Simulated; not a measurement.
# TiO2 (Pbcn): a series of runs, part 2 of 2

### 3 Band structure, r2SCAN+U

File input.yaml:

```yaml
crystal:
  lattice:
    - [4.54534955, 0.0, 0.0]
    - [0.0, 5.51961944, 0.0]
    - [0.0, 0.0, 4.90919686]
  atoms:
    - { symbol: Ti, position: [0.0, 0.17299093, 0.75] }
    - { symbol: Ti, position: [0.5, 0.32700907, 0.25] }
    - { symbol: Ti, position: [0.0, 0.82700907, 0.25] }
    - { symbol: Ti, position: [0.5, 0.67299093, 0.75] }
    - { symbol: O, position: [0.27145062, 0.38172464, 0.91864908] }
    - { symbol: O, position: [0.77145062, 0.11827536, 0.08135092] }
    - { symbol: O, position: [0.22854938, 0.11827536, 0.41864908] }
    - { symbol: O, position: [0.72854938, 0.38172464, 0.58135092] }
    - { symbol: O, position: [0.27145062, 0.61827536, 0.41864908] }
    - { symbol: O, position: [0.77145062, 0.88172464, 0.58135092] }
    - { symbol: O, position: [0.22854938, 0.88172464, 0.91864908] }
    - { symbol: O, position: [0.72854938, 0.61827536, 0.08135092] }
hamiltonian:
  xc: r2scan
  pseudopotentials: { kind: paw }
  hubbard: { sites: [{ species: Ti, l: d, u_eff: 3.0 }] }
kpoints:
  mp_grid: { grid: [6, 5, 6] }
  band_path:
    path:
      - [[0.0, 0.0, 0.0], [-0.5, 0.0, 0.0], [-0.5, 0.0, -0.5], [0.0, 0.0, -0.5], [0.0, 0.0, 0.0], [0.0, -0.5, 0.0], [-0.5, -0.5, 0.0], [-0.5, -0.5, -0.5], [0.0, -0.5, -0.5], [0.0, -0.5, 0.0]]
      - [[0.0, 0.0, -0.5], [0.0, -0.5, -0.5]]
      - [[-0.5, -0.5, 0.0], [-0.5, 0.0, 0.0]]
      - [[-0.5, 0.0, -0.5], [-0.5, -0.5, -0.5]]
    npoints: 10
scf:
  occupations: { method: fermi_dirac, width: 0.05 }
  n_extra_bands: 30
output:
  forces: true
  stress: true
  eigenvalues: true
  fatbands: false
```

Potentials or basis: built-in PAW.

Run with:

```bash
dft run input.yaml --threads 4 --pin off --max-ram 11264MiB --backend cpu --events-out ev --progress --plain --runs-dir out
```

Standard output:

```text
Warning: RAYON_NUM_THREADS=4 ignored (pool sized by the plan → 4); use --threads N
Ti: projections on atomic orbitals take those of the free atom [Ne] 3s2 3p6 3d2 4s2, of charge +0.00 (hamiltonian.pseudopotentials.projection_atoms); the dataset's partial waves leave at most 4.1e-7 of an orbital's norm unspanned inside its sphere
[... 88 lines left out ...]
  k-point 2: bands = ["-50.5547", "-50.5391", "-50.5364", "-50.5350", "-25.8499", "-25.8248", "-25.8229", "-25.7427", "-25.7033", "-25.6529", "-25.6516", "-25.6483", "-25.6349", "-25.6348", "-25.6337", "-25.6039", "-9.6588", "-8.9162", "-8.6694", "-8.5968", "-8.3678", "-8.2388", "-8.2299", "-8.2126", "4.0023", "4.0488", "4.4181", "4.5994", "4.7125", "4.9139", "5.0757", "5.2379", "5.5516", "5.8885", "6.0694", "6.2027", "6.5829", "6.6871", "6.9008", "6.9615", "7.1011", "7.3236", "7.7376", "8.0490", "8.1300", "8.5692", "8.6075", "8.7232", "12.2714", "12.3142", "12.5533", "12.5560", "12.8639", "12.9754", "13.0206", "13.2822", "13.5516", "13.6061", "13.6594", "14.0070", "14.3590", "14.5552", "14.5727", "15.4854", "16.0605", "16.2319", "16.2599", "16.3911", "18.8300", "21.1176", "22.4557", "22.9172", "23.3527", "23.6362", "24.3001", "24.7332", "25.5891", "26.0097"]
  k-point 47: bands = ["-50.5395", "-50.5395", "-50.5395", "-50.5395", "-25.8378", "-25.8378", "-25.8378", "-25.8378", "-25.6522", "-25.6522", "-25.6522", "-25.6522", "-25.6130", "-25.6130", "-25.6130", "-25.6130", "-8.8809", "-8.8809", "-8.8809", "-8.8809", "-8.3536", "-8.3536", "-8.3536", "-8.3536", "4.3101", "4.3101", "4.3101", "4.3101", "4.8949", "4.8949", "4.8949", "4.8949", "6.0396", "6.0396", "6.0396", "6.0396", "7.0036", "7.0036", "7.0036", "7.0036", "7.6118", "7.6118", "7.6118", "7.6118", "8.0958", "8.0958", "8.0958", "8.0958", "12.5400", "12.5400", "12.5400", "12.5400", "13.0012", "13.0012", "13.0012", "13.0012", "13.4087", "13.4087", "13.4087", "13.4087", "14.9878", "14.9878", "14.9878", "14.9878", "16.1671", "16.1671", "16.1671", "16.1671", "21.7012", "21.7012", "21.7012", "21.7012", "23.9242", "23.9242", "23.9242", "23.9242", "25.9362", "25.9362"]
Occupation matrices written to <dir>
```

bands.tsv:

```text
[... 151 lines left out ...]
```

Run time: 37 s. Hardware: 4 threads of Arm Neoverse V1, shared host; peak memory 1.8 GiB.

What came out:

```yaml
Free_energy: -14575.4741 eV
Pressure: 1.6 GPa
Largest_force: 0.142 eV/Å
Band_gap_on_the_k_mesh: 3.33 eV, indirect (least direct gap 3.39 eV)
Band_gap_along_the_path: 3.33 eV, indirect (least direct gap 3.39 eV)
```

Forces on the atoms (eV/Å):
```
Ti   0.000 -0.135  0.000
Ti   0.000  0.135  0.000
Ti   0.000  0.135  0.000
Ti   0.000 -0.135  0.000
O    0.067  0.123  0.023
O    0.067 -0.123 -0.023
O   -0.067 -0.123  0.023
O   -0.067  0.123 -0.023
O    0.067 -0.123  0.023
O    0.067  0.123 -0.023
O   -0.067  0.123  0.023
O   -0.067 -0.123 -0.023
```

Stress tensor (GPa, compression positive):
```
1.68 0.00 0.00
0.00 0.98 0.00
0.00 0.00 2.10
```

Levels at the corners of the path, in eV from the valence-band top:
| point | band 45 | band 46 | band 47 | band 48 | band 49 | band 50 | band 51 | band 52 |
| --- | --- | --- | --- | --- | --- | --- | --- | --- |
| Γ | -0.52 | -0.41 | -0.03 | 0.00 | 3.39 | 3.41 | 3.52 | 3.52 |
| X | -0.45 | -0.45 | -0.24 | -0.24 | 3.78 | 3.78 | 3.97 | 3.97 |
| S | -0.52 | -0.52 | -0.52 | -0.52 | 3.66 | 3.66 | 3.66 | 3.66 |
| Y | -0.39 | -0.39 | -0.31 | -0.31 | 3.33 | 3.33 | 3.76 | 3.76 |
| Γ | -0.52 | -0.41 | -0.03 | 0.00 | 3.39 | 3.41 | 3.52 | 3.52 |
| Z | -1.22 | -1.22 | -0.15 | -0.15 | 3.51 | 3.51 | 3.90 | 3.90 |
| U | -0.55 | -0.55 | -0.36 | -0.36 | 3.64 | 3.64 | 3.72 | 3.72 |
| R | -0.81 | -0.81 | -0.81 | -0.81 | 3.66 | 3.66 | 3.66 | 3.66 |
| T | -0.44 | -0.44 | -0.44 | -0.44 | 3.62 | 3.62 | 3.62 | 3.62 |
| Z | -1.22 | -1.22 | -0.15 | -0.15 | 3.51 | 3.51 | 3.90 | 3.90 |
| Y | -0.39 | -0.39 | -0.31 | -0.31 | 3.33 | 3.33 | 3.76 | 3.76 |
| T | -0.44 | -0.44 | -0.44 | -0.44 | 3.62 | 3.62 | 3.62 | 3.62 |
| U | -0.55 | -0.55 | -0.36 | -0.36 | 3.64 | 3.64 | 3.72 | 3.72 |
| X | -0.45 | -0.45 | -0.24 | -0.24 | 3.78 | 3.78 | 3.97 | 3.97 |
| S | -0.52 | -0.52 | -0.52 | -0.52 | 3.66 | 3.66 | 3.66 | 3.66 |
| R | -0.81 | -0.81 | -0.81 | -0.81 | 3.66 | 3.66 | 3.66 | 3.66 |

Eigenvalues of the final occupation matrices:
| site | spin | trace | eigenvalues |
| --- | --- | --- | --- |
| site 1 | 1 | 1.03 | 0.14 0.15 0.17 0.28 0.29 |
| site 2 | 1 | 1.03 | 0.14 0.15 0.17 0.28 0.29 |
| site 3 | 1 | 1.03 | 0.14 0.15 0.17 0.28 0.29 |
| site 4 | 1 | 1.03 | 0.14 0.15 0.17 0.28 0.29 |

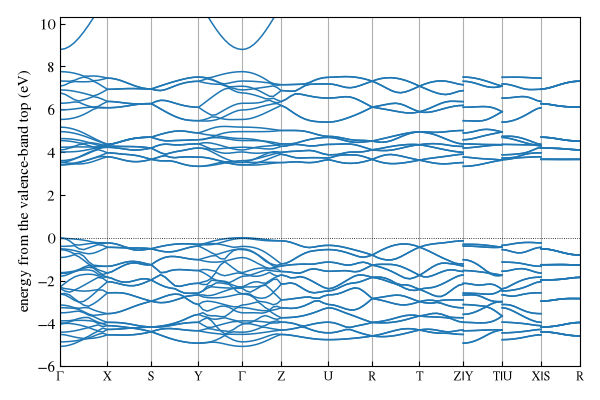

Bands along the path. Deeper bands lie below the picture.

Caveat: the PAW data sets come from PBE, with cores solved anew for the run's functional, which leaves a small shift of forces and pressure.
